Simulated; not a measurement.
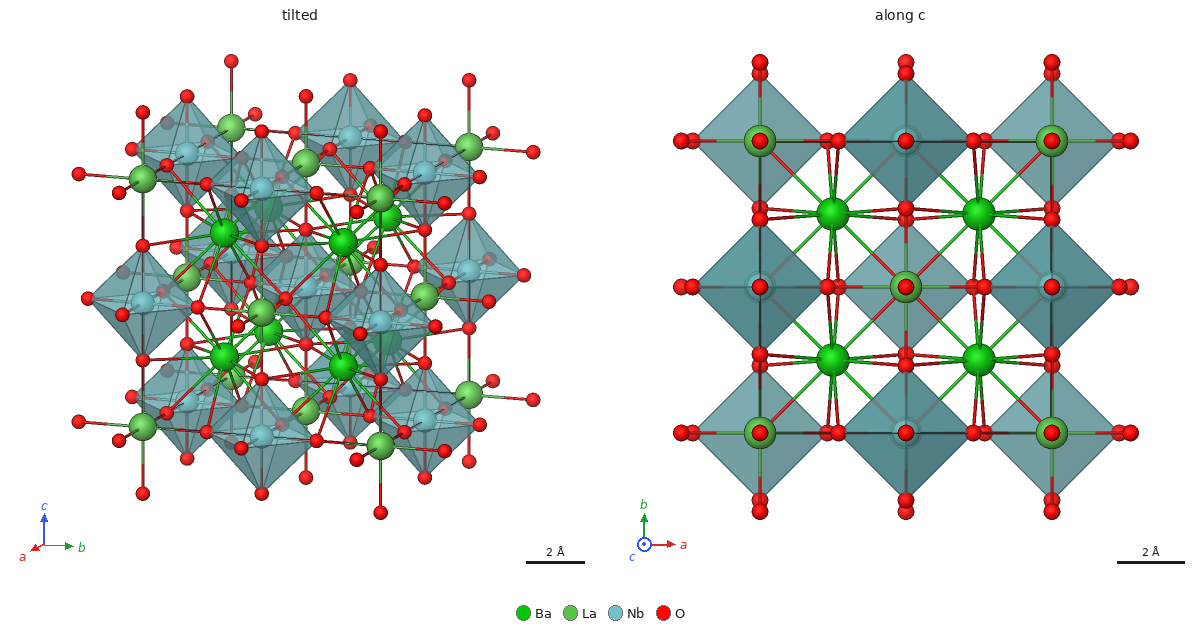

Structure drawing (polyhedral), viewed slightly off an axis and along the c axis. Thin lines show the conventional unit cell, with boundary atoms drawn in all their periodic places. A few atoms beyond the faces are included.

The cell is given by a = 8.812 Å, b = 8.812 Å, c = 8.812 Å, α = 90.00°, β = 90.00°, γ = 90.00°.

A stick is drawn for Ba–O up to 3.65 Å, La–O up to 2.99 Å, Nb–O up to 2.56 Å (cut-off distances).

The composition is Ba₂LaNbO₆.

**Give the crystal system and centring.**

Face-centred cubic.

**Which textbook structure type do you recognise?**

Double perovskite (elpasolite, K₂NaAlF₆ type).

**Describe the environment of the La atoms.**

Each La has six O in an octahedral arrangement at about 2.4 Å.

**To which atoms is each Ba bonded?**

Each Ba has twelve O in a cuboctahedral arrangement at about 3.1 Å.

**Is the bonded network molecular, chain-like, layered or three-dimensional?**

The bonds build a three-dimensional framework.

**What polyhedra appear, and what do they share?**

The polyhedra are NbO6 octahedra; they share no atoms with one another.

The model was built from a structure listed in the Materials Project. Earlier steps of the study may have refined or changed the cell and positions. It was the input of a calculation with the program.

Timing: the PBE single point behind this (10 atoms in its input) took 2.9 s on 8 threads of Intel Xeon at 2.5 GHz (Skylake/Cascade Lake), with a peak memory of 0.72 GiB. Launch command: `dft run input.yaml --threads 8 --pin off --max-ram 14336MiB --backend cpu --events-out ev --progress --plain --runs-dir out`. The host was shared, and the program was a development build.
